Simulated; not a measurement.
# Al4As4HC: geometry relaxation (part 1 of 5)

Al4As4HC (slab, 10 atoms in the cell), computed with DFT PBEsol, scalar-relativistic, plane waves, PAW, spin-polarised.

The structure derives from an entry of the Crystallography Open Database. The input holds or restrains some coordinates. Forces given for the steps count only the free coordinates. It belongs to a series of runs on one base structure; here: CH put at a hollow Al-As-Al site. Figures and captions count atoms from 1; the log counts them from 0 in places.

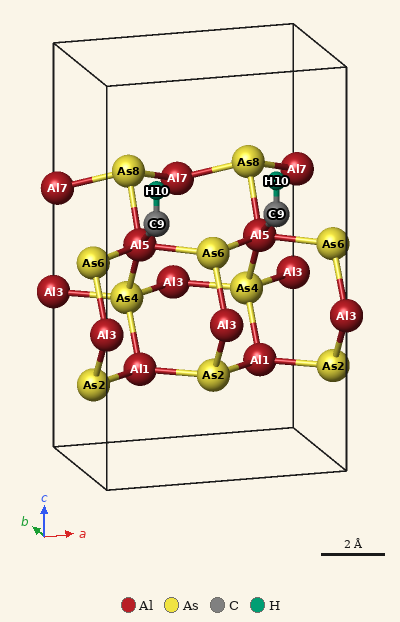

**Figure 1.** The structure as given in the input (ball-and-stick view of the 2 × 1 repeat of the cell, with the vacuum cut short, seen slightly off an axis; atoms are numbered from 1 in the order of the input). An atom can appear more than once, as a periodic image.

### The input
```yaml
crystal:
  lattice:
    - [4.012545655, 0.0, 0.0]
    - [0.0, 5.674596485, 0.0]
    - [0.0, 0.0, 26.1188184826]
  atoms:
    - { symbol: Al, position: [0.5, 0.5, 0.325435854] }
    - { symbol: As, position: [0.0, 0.25, 0.325435854] }
    - { symbol: Al, position: [0.0, 0.0, 0.4022491612] }
    - { symbol: As, position: [0.5, 0.75, 0.4022491612] }
    - { symbol: Al, position: [0.5, 0.502404278, 0.4825270296] }
    - { symbol: As, position: [0.0, 0.2548787298, 0.4793190454] }
    - { symbol: Al, position: [0.0, -0.0743761752, 0.5372992446] }
    - { symbol: As, position: [0.5, 0.719218325, 0.5638201064] }
    - { symbol: C, position: [0.5, 0.1901553249, 0.5262992667], spin: 1.0 }
    - { symbol: H, position: [0.5, 0.1901553249, 0.5684144949] }
basis:
  ecutwfc: 420
kpoints:
  mp_grid: { grid: [7, 5, 1] }
hamiltonian:
  xc: pbesol
scf:
  occupations: { method: gaussian, width: 0.05 }
output:
  forces: true
  eigenvalues: true
  populations: true
  write_density: true
  write_potential: true
  elf: true
  volumetric_format: npy
magnetization:
  spin_polarized: true
relax:
  adjacent_minimum: "off"
  f_tol: 0.03
  max_steps: 70
  constraints: [{ sites: [0, 1, 2, 3] }]
efield:
  axis: 3
  dipole_correction: true
  ramp_width: 0.04
```

Launch command:
```bash
dft run input.yaml --threads 2 --pin off --max-ram 5120MiB --backend cpu --events-out ev --progress --plain --runs-dir out
```

### Log
```
Engine: dft, x86_64-unknown-linux-gnu
Pseudopotentials: kind: paw
Pseudopotential: Al, paw, valence charge 3, recommended cutoff 420 eV (normal), Al.paw
Pseudopotential: As, paw, valence charge 15, recommended cutoff 420 eV (normal), As.paw
Pseudopotential: C, paw, valence charge 4, recommended cutoff 420 eV (normal), C.paw
Pseudopotential: H, paw, valence charge 1, recommended cutoff 420 eV (normal), H.paw
Functional definition: PBEsol
  exchange = pbesol_x
  correlation = pbesol_c
Crystal: 10 atoms, lattice volume = 594.714 Å³
Basis set: ecut = 420 eV, 11689 PW (Γ), exchange–correlation on 54×80×360 points (8 copies of the dense FFT grid, shifted against one another)
Bands: 49, of which v1, the nominal top of the filled ones, is band 39 counted from 1 (38 counted from 0)
Symmetry: 2 space group operations
k-points: 12 of 35 (time reversal used)
Non-local potential: Al, projectors of the file, l = 0: 2, l = 1: 2, l = 2: 1
Non-local potential: As, projectors of the file, l = 0: 2, l = 1: 2, l = 2: 3, l = 3: 1
Non-local potential: C, projectors of the file, l = 0: 2, l = 1: 2, l = 2: 1
Non-local potential: H, projectors of the file, l = 0: 2, l = 1: 1
PAW form: soft (Blöchl's): semilocal exchange-correlation on the pseudo side does not see the compensation charge
PAW frozen core: Al, regenerated for the run's functional, and the local potential with it (the file was generated under x = pbe(κ = 0.804, μ = 0.2195149727645171), c = pbe(β = 0.06672455060314922))
PAW frozen core: As, regenerated for the run's functional, and the local potential with it (the file was generated under x = pbe(κ = 0.804, μ = 0.2195149727645171), c = pbe(β = 0.06672455060314922))
PAW frozen core: C, regenerated for the run's functional, and the local potential with it (the file was generated under x = pbe(κ = 0.804, μ = 0.2195149727645171), c = pbe(β = 0.06672455060314922))
PAW one-centre angular grid: Al, 110 points (default); XC on 64 Gauss nodes
PAW one-centre angular grid: As, 590 points (default); XC on 64 Gauss nodes
PAW one-centre angular grid: C, 110 points (default); XC on 64 Gauss nodes
PAW one-centre angular grid: H, 110 points (default); XC on 64 Gauss nodes
Initial density: superposition of atomic densities (neutral atoms: chi_scale 0, normalization atom)
Starting moments: Σ|m| = 1 μB on 1 of 10 sites
Initial wavefunctions: pseudopotential atomic-orbital guess
Functional: x = pbesol(κ = 0.804, μ = 0.12345679012345678), c = pbesol(β = 0.046)
SCF iter   1: F=—  HF=-21611.355127 eV  |F-HF|=—  |Δ(HF+E_count)|=         —  Δρ=1.90e-2 (↑1.37e-2 ↓1.90e-2)  dr2=1.24e1  dr2_m=1.02e-1  M=0.590 μB ∫|m|=0.626 μB  β_m=0.30  ethr=3.10e-3  p=-0.000 e·Å  D=-1.85e-7 V/Å  ΔV_dip=0.00 eV  dr2_dipole=3.32e-1  V_vac-E_F(+/−)=6.44/6.44 eV  ⟨swp⟩=9.0  Hψ=5254  notcnv=0  defer=9
efield: sawtooth ramp at fractional position 0.9269 (placed from the atoms, in the widest stretch of the axis that holds none; the zero of the levels goes with the place), width 0.0400; the density the first Hamiltonian is built on has a dipole p = -0.000 e·Å; the dipole correction subtracts the counter field D = -1.85e-7 V/Å, which shifts the + side's vacuum level by +0.00 eV against the − side's; the planar-averaged density in the ramp window peaks in size at 2.0e-7 e/Å³
preconditioner: auto → LDOS  [metal: Δε(μ)=0.017 eV  Ē_g=8.572 eV  σ=0.050 eV  W_gap=0.18  n_scr=72 (ndim 8)  ℏωp=9.2 eV  f_vac=0.615  D(μ)=2.25/eV (n_scr^D=6)]
spin=Collinear: LDOS preconditioning applied to the charge; magnetization (m = ρ↑ − ρ↓) channel mixes plain (no charge-response kernel on spin).
SCF iter   2: F=—  HF=-21609.629939 eV  |F-HF|=—  |Δ(HF+E_count)|=    1.73e0  Δρ=1.36e-2 (↑9.18e-3 ↓1.36e-2)  dr2=5.55e0  dr2_m=5.58e-2  M=0.536 μB ∫|m|=0.558 μB  β_m=0.30  ethr=3.10e-3  p=-0.051 e·Å  D=-1.54e-2 V/Å  ΔV_dip=0.40 eV  dr2_dipole=7.20e-2  V_vac-E_F(+/−)=5.61/5.21 eV  ⟨swp⟩=3.0  Hψ=1853  notcnv=0  defer=92  κ⁻¹=1.0e0(r=1)
SCF iter   3: F=—  HF=-21608.710732 eV  |F-HF|=—  |Δ(HF+E_count)|=   9.19e-1  Δρ=7.03e-3 (↑3.65e-3 ↓7.03e-3)  dr2=1.54e0  dr2_m=4.18e-2  M=0.323 μB ∫|m|=0.364 μB  β_m=0.30  ethr=3.10e-3  p=-0.086 e·Å  D=-2.61e-2 V/Å  ΔV_dip=0.68 eV  dr2_dipole=1.69e-1  V_vac-E_F(+/−)=4.57/3.89 eV  ⟨swp⟩=3.5  Hψ=1945  notcnv=0  defer=94  κ⁻¹=1.8e-2(r=2)
SCF iter   4: F=—  HF=-21608.590193 eV  |F-HF|=—  |Δ(HF+E_count)|=   1.21e-1  Δρ=5.88e-3 (↑2.76e-3 ↓5.88e-3)  dr2=7.22e-1  dr2_m=2.51e-2  M=0.321 μB ∫|m|=0.343 μB  β_m=0.30  ethr=1.99e-3  p=-0.027 e·Å  D=-8.31e-3 V/Å  ΔV_dip=0.22 eV  dr2_dipole=2.46e-3  V_vac-E_F(+/−)=4.47/4.25 eV  ⟨swp⟩=2.8  Hψ=1534  notcnv=0  defer=85  κ⁻¹=1.7e-2(r=3)
SCF iter   5: F=—  HF=-21608.482309 eV  |F-HF|=—  |Δ(HF+E_count)|=   1.08e-1  Δρ=2.75e-3 (↑1.66e-3 ↓2.75e-3)  dr2=1.04e-1  dr2_m=1.54e-2  M=0.356 μB ∫|m|=0.365 μB  β_m=0.30  ethr=9.38e-4  p=0.014 e·Å  D=4.41e-3 V/Å  ΔV_dip=-0.12 eV  dr2_dipole=1.63e-2  V_vac-E_F(+/−)=4.04/4.16 eV  ⟨swp⟩=2.7  Hψ=1644  notcnv=0  defer=85  κ⁻¹=1.2e-3(r=4)
SCF iter   6: F=—  HF=-21608.481453 eV  |F-HF|=—  |Δ(HF+E_count)|=   8.57e-4  Δρ=1.95e-3 (↑1.26e-3 ↓1.95e-3)  dr2=3.78e-2  dr2_m=9.82e-3  M=0.344 μB ∫|m|=0.350 μB  β_m=0.30  ethr=1.35e-4  p=-0.003 e·Å  D=-7.75e-4 V/Å  ΔV_dip=0.02 eV  dr2_dipole=5.13e-4  V_vac-E_F(+/−)=4.09/4.07 eV  ⟨swp⟩=2.2  Hψ=1519  notcnv=0  defer=95  κ⁻¹=3.8e-4(r=5)
SCF iter   7: F=—  HF=-21608.482789 eV  |F-HF|=—  |Δ(HF+E_count)|=   1.34e-3  Δρ=1.20e-3 (↑1.12e-3 ↓1.20e-3)  dr2=1.84e-2  dr2_m=6.24e-3  M=0.352 μB ∫|m|=0.357 μB  β_m=0.30  ethr=4.92e-5  p=0.009 e·Å  D=2.81e-3 V/Å  ΔV_dip=-0.07 eV  dr2_dipole=4.58e-3  V_vac-E_F(+/−)=4.11/4.18 eV  ⟨swp⟩=2.2  Hψ=1598  notcnv=0  defer=97  κ⁻¹=1.3e-4(r=6)
SCF iter   8: F=—  HF=-21608.483946 eV  |F-HF|=—  |Δ(HF+E_count)|=   1.16e-3  Δρ=9.20e-4 (↑8.65e-4 ↓9.20e-4)  dr2=3.85e-3  dr2_m=4.13e-3  M=0.344 μB ∫|m|=0.348 μB  β_m=0.30  ethr=2.39e-5  p=0.002 e·Å  D=7.30e-4 V/Å  ΔV_dip=-0.02 eV  dr2_dipole=8.66e-4  V_vac-E_F(+/−)=4.14/4.16 eV  ⟨swp⟩=1.2  Hψ=1155  notcnv=0  defer=97  κ⁻¹=1.4e-5(r=7)
SCF iter   9: F=—  HF=-21608.485678 eV  |F-HF|=—  |Δ(HF+E_count)|=   1.73e-3  Δρ=7.29e-4 (↑7.29e-4 ↓7.10e-4)  dr2=5.71e-4  dr2_m=2.77e-3  M=0.338 μB ∫|m|=0.341 μB  β_m=1.20  ethr=5.01e-6  p=-0.002 e·Å  D=-6.87e-4 V/Å  ΔV_dip=0.02 eV  dr2_dipole=1.12e-4  V_vac-E_F(+/−)=4.15/4.13 eV  ⟨swp⟩=2.0  Hψ=1364  notcnv=0  defer=97
Mixer restart at iter 9: flushing history
spin-set hold released at iteration 9 (site moments contracting): the magnetisation degrees of freedom join the quasi-Newton model from the next iteration; the mixer history was flushed
SCF iter  10: F=—  HF=-21608.488938 eV  |F-HF|=—  |Δ(HF+E_count)|=   3.26e-3  Δρ=2.25e-4 (↑2.18e-4 ↓2.25e-4)  dr2=2.52e-4  dr2_m=2.40e-4  M=0.321 μB ∫|m|=0.323 μB  β_m=0.36  ethr=7.41e-7  p=-0.002 e·Å  D=-5.64e-4 V/Å  ΔV_dip=0.01 eV  dr2_dipole=3.59e-5  V_vac-E_F(+/−)=4.15/4.13 eV  ⟨swp⟩=3.0  Hψ=1799  notcnv=0  defer=97
density mixer auto → msr1: a metal under ldos (density of states about μ 0.75 of a free-electron gas's, 72 screened modes)
SCF iter  11: F=—  HF=-21608.489426 eV  |F-HF|=—  |Δ(HF+E_count)|=   4.87e-4  Δρ=1.01e-4 (↑9.82e-5 ↓1.01e-4)  dr2=9.15e-5  dr2_m=4.34e-5  M=0.310 μB ∫|m|=0.312 μB  β_m=0.68  ethr=3.28e-7  p=-0.001 e·Å  D=-4.34e-4 V/Å  ΔV_dip=0.01 eV  dr2_dipole=8.17e-6  V_vac-E_F(+/−)=4.15/4.14 eV  ⟨swp⟩=2.5  Hψ=1600  notcnv=0  defer=97
SCF iter  12: F=—  HF=-21608.489762 eV  |F-HF|=—  |Δ(HF+E_count)|=   3.37e-4  Δρ=3.24e-5 (↑3.24e-5 ↓2.72e-5)  dr2=1.06e-5  dr2_m=4.06e-6  M=0.301 μB ∫|m|=0.304 μB  β_m=0.80  ethr=2.92e-8  p=-0.001 e·Å  D=-2.37e-4 V/Å  ΔV_dip=0.01 eV  dr2_dipole=4.57e-9  V_vac-E_F(+/−)=4.15/4.14 eV  ⟨swp⟩=22.5  Hψ=11530  notcnv=0
SCF iter  13: F=—  HF=-21608.489779 eV  |F-HF|=—  |Δ(HF+E_count)|=   1.73e-5  Δρ=1.63e-5 (↑1.63e-5 ↓1.48e-5)  dr2=2.84e-6  dr2_m=1.06e-6  M=0.301 μB ∫|m|=0.304 μB  β_m=0.87  ethr=1.38e-8  p=-0.001 e·Å  D=-2.29e-4 V/Å  ΔV_dip=0.01 eV  dr2_dipole=1.21e-8  V_vac-E_F(+/−)=4.15/4.15 eV  ⟨swp⟩=14.8  Hψ=10886  notcnv=0
SCF iter  14: F=—  HF=-21608.489788 eV  |F-HF|=—  |Δ(HF+E_count)|=   8.17e-6  Δρ=7.84e-6 (↑7.81e-6 ↓7.84e-6)  dr2=8.40e-7  dr2_m=2.68e-7  M=0.302 μB ∫|m|=0.305 μB  β_m=0.88  ethr=3.69e-9  p=-0.001 e·Å  D=-2.05e-4 V/Å  ΔV_dip=0.01 eV  dr2_dipole=9.46e-9  V_vac-E_F(+/−)=4.15/4.15 eV  ⟨swp⟩=14.7  Hψ=10626  notcnv=0
SCF iter  15: F=—  HF=-21608.489790 eV  |F-HF|=—  |Δ(HF+E_count)|=   2.77e-6  Δρ=3.83e-6 (↑3.57e-6 ↓3.83e-6)  dr2=1.26e-7  dr2_m=6.21e-8  M=0.302 μB ∫|m|=0.305 μB  β_m=0.94  ethr=1.09e-9  p=-0.001 e·Å  D=-2.02e-4 V/Å  ΔV_dip=0.01 eV  dr2_dipole=1.00e-9  V_vac-E_F(+/−)=4.15/4.15 eV  ⟨swp⟩=13.3  Hψ=9330  notcnv=0
SCF iter  16: F=—  HF=-21608.489791 eV  |F-HF|=—  |Δ(HF+E_count)|=   7.03e-7  Δρ=2.43e-6 (↑2.14e-6 ↓2.43e-6)  dr2=5.06e-8  dr2_m=2.34e-8  M=0.303 μB ∫|m|=0.306 μB  β_m=0.93  ethr=1.64e-10  p=-0.001 e·Å  D=-2.00e-4 V/Å  ΔV_dip=0.01 eV  dr2_dipole=1.93e-9  V_vac-E_F(+/−)=4.15/4.15 eV  ⟨swp⟩=12.6  Hψ=8324  notcnv=0
SCF iter  17: F=-21608.489791 eV  HF=-21608.489791 eV  |F-HF|=2.79e-8  |Δ(HF+E_count)|=   2.02e-7  Δρ=1.36e-6 (↑1.13e-6 ↓1.36e-6)  dr2=9.76e-9  dr2_m=7.67e-9  M=0.304 μB ∫|m|=0.307 μB  ethr=6.58e-11  p=-0.001 e·Å  D=-2.01e-4 V/Å  ΔV_dip=0.01 eV  dr2_dipole=9.29e-10  V_vac-E_F(+/−)=4.15/4.15 eV  ⟨swp⟩=11.5  Hψ=7378  notcnv=0
SCF 1 converged in 17 iterations: F = -21608.489791 eV  dr2 = 9.76e-9
  greatest PAW one-centre occupation: 0.999 electrons in one spin orbital (limit 2), on the As atom at site 5 (counted from 0), in its partial waves of l = 2
relax step   1: F+E_penalty+E_count = -21608.48979132 eV  Δ(F+E_penalty+E_count) = +0.000e0 eV  max|allowed force component| = 7.910e-1 eV/Å  Δτ_max = 0.0000 Å  (17 SCF iters, dr2 threshold 2.25e-5 eV, accepted)
Initial density: handed on by an earlier stage of this run
Starting moments: Σ|m| = 1 μB on 1 of 10 sites; this step starts from the density that it was given
Initial wavefunctions: those handed on with the density
iter 1 solved again at ethr=1.17e-4 eV; its pass at ethr=3.10e-3 eV (dr2=8.98e-2 eV) is discarded
```

Cost: the PBEsol relaxation behind this (10 atoms in its input) needed 20 min (wall time) on 2 threads of AMD EPYC 7R43 (Zen 3), with a peak memory of 1.1 GiB. The host was shared, so the time is rough. The program was a development build.
